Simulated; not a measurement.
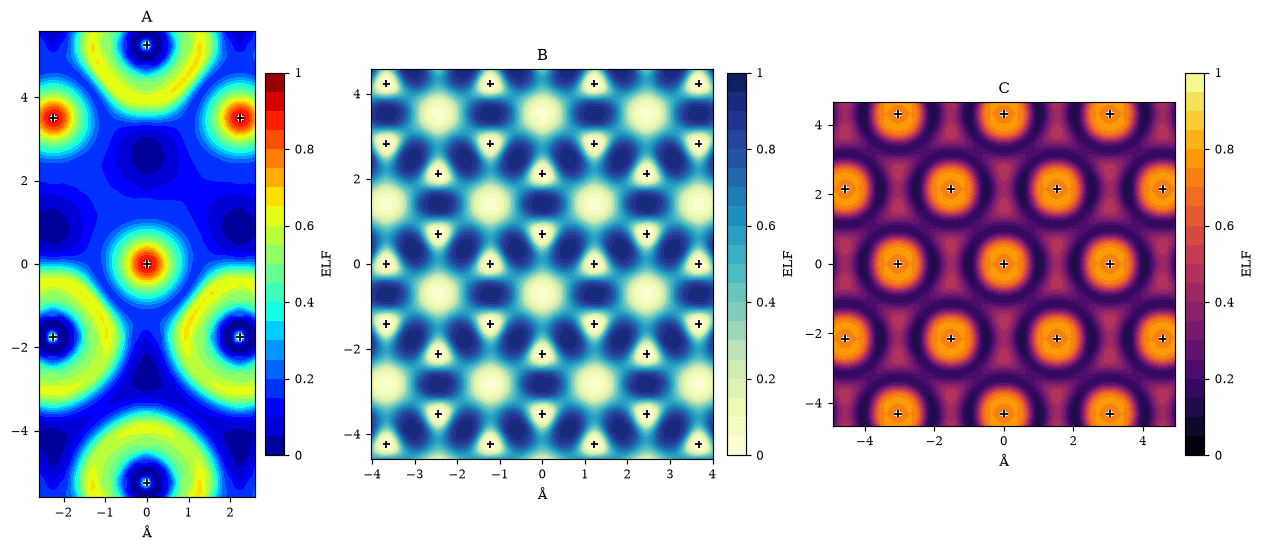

The electron localisation function of 3 systems, each on a plane through atoms (crosses mark nuclei in the plane).

Method: DFT, PBEsol, PAW with the program's default frozen-core files, scalar-relativistic.

System 1: C, the (001) plane of the conventional cell. Space group Fmmm; computed pressure about 4 GPa in this cell.

System 2: CdTe, the (100) plane of the conventional cell. Space group P3₁21; a structure from a database of computed crystals, not necessarily the ambient phase; changed on purpose from its base cell (equal xx and yy strain of -3 %, PAW files).

```
Cd Te
1.0
     4.48593    0.00000    0.00000
    -2.24296    3.88493    0.00000
     0.00000    0.00000   10.49998
Cd Te
3 3
Direct
  0.00000 0.49363 0.66667
  0.50637 0.50637 0.00000
  0.49363 0.00000 0.33333
  0.00000 0.49712 0.16667
  0.50288 0.50288 0.50000
  0.49712 0.00000 0.83333
```

System 3: V, the (011) plane of the conventional cell. Space group Im-3m; computed pressure about −15 GPa in this cell; the program warned that a starting moment wasn't kept; spin-polarised, but the moments vanished.

```xyz
2
Lattice="3.0460 0.0000 0.0000 0.0000 3.0460 0.0000 0.0000 0.0000 3.0460" Properties=species:S:1:pos:R:3 pbc="T T T"
V     0.0000    0.0000    0.0000
V     1.5230    1.5230    1.5230
```

Which map belongs to which system?

Panel A is system 2, CdTe: the plane holds Cd and Te. Cd–Te (2.85 Å): the ELF is about 0.50 at the midpoint and 0.15 at its lowest between the atoms. Panel B is system 1, C: the plane holds C. C–C (1.41 Å): the ELF peaks at about 0.95 between the atoms (a covalent bond). Panel C is system 3, V: the plane holds V. V–V (2.64 Å): the ELF is about 0.25 at the midpoint; no shared electron pair shows on this line.

Cost: 3 timed runs behind this needed 7.9 to 38 s of wall time each, on 1 to 2 threads of Arm Neoverse V2. Launch command of the longest: `dft run input.yaml --threads 2 --pin off --max-ram 8192MiB --backend cpu --events-out ev --progress --plain --runs-dir out`. The hosts were shared, and the program was a development build.
